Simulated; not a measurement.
The structure in question:

```
Ge Sb Te
1.0
     4.13045    0.00000    0.00000
    -2.06522    3.57707    0.00000
     0.00000    0.00000   22.56251
Ge Sb Te
1 4 7
Direct
  0.00000 0.00000 0.50000
  0.66667 0.33333 0.91447
  0.33333 0.66667 0.34258
  0.33333 0.66667 0.08553
  0.66667 0.33333 0.65742
  0.33333 0.66667 0.83774
  0.66667 0.33333 0.16226
  0.00000 0.00000 0.73396
  0.66667 0.33333 0.42871
  0.33333 0.66667 0.57129
  0.00000 0.00000 0.00000
  0.00000 0.00000 0.26604
```

**Describe what this structure looks like.**

The stoichiometry is GeSb4Te7. It is primitive hexagonal, space group P-3m1 (No. 164). Cell content 1 Ge, 4 Sb, 7 Te; Z = 1. The polyhedra are GeTe6 octahedra and SbTe6 octahedra; they share corners and edges. The Ge atoms are each bonded to six Te in an octahedral arrangement at 2.88 Å. Each Sb is bonded to six Te in an octahedral arrangement at 2.94 to 3.08 Å. The numbers of neighbours within bonding distance are Te 3 to 6 (mean 4.3). The contacts within bonding distance build GeSb2Te4 and Sb2Te3 layers parallel to (001).

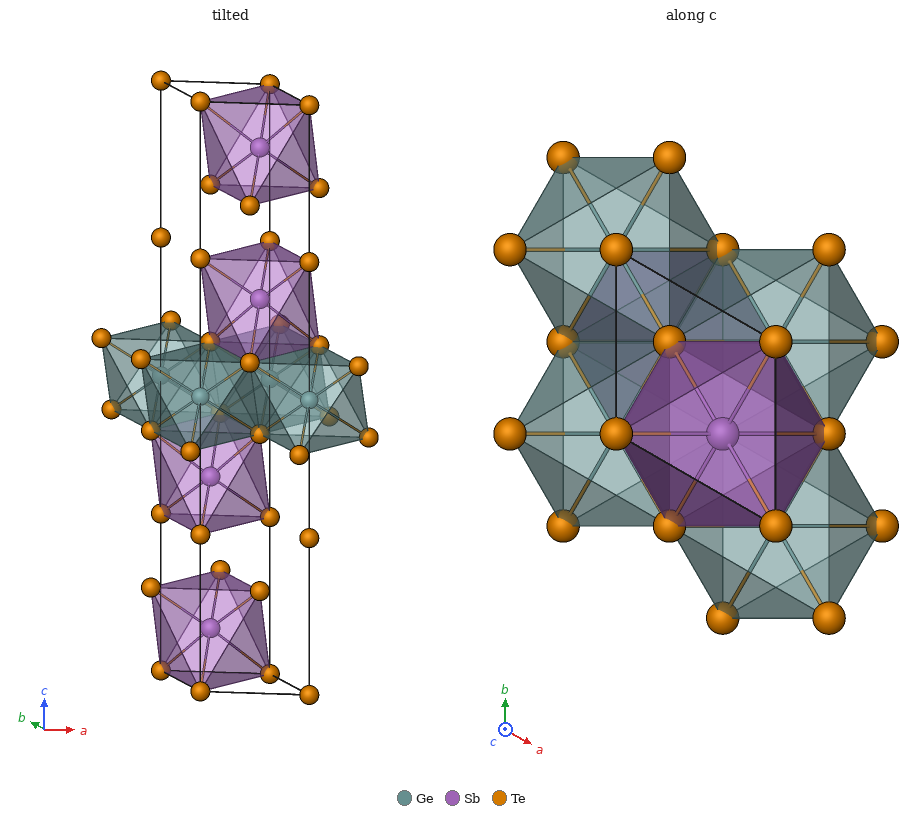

An orthographic polyhedral view of the structure, slightly off an axis and along the c axis. The parallelepiped is the conventional unit cell. Some neighbours outside the box are added. Colours: germanium teal, antimony purple, tellurium orange.

Starting structure: a structure listed in the Materials Project. It was relaxed at fixed volume with the program, DFT PBEsol, scalar-relativistic, plane waves, PAW.

At this level of theory the run's own cell isn't at rest (compressed, at 5 GPa), so its distances can differ from those at equilibrium, the more so the softer the solid.

Timing: a run of the PBEsol fixed-volume relaxation behind this (12 atoms in its input) took 2.4 min on 2 threads of Intel Xeon 6975P-C (Granite Rapids), with a peak memory of 1.4 GiB. Launch command: `dft run input.yaml --threads 2 --pin off --max-ram 5120MiB --backend cpu --events-out ev --progress --plain --runs-dir out`. The host was shared, so the time is rough. The program was a development build.
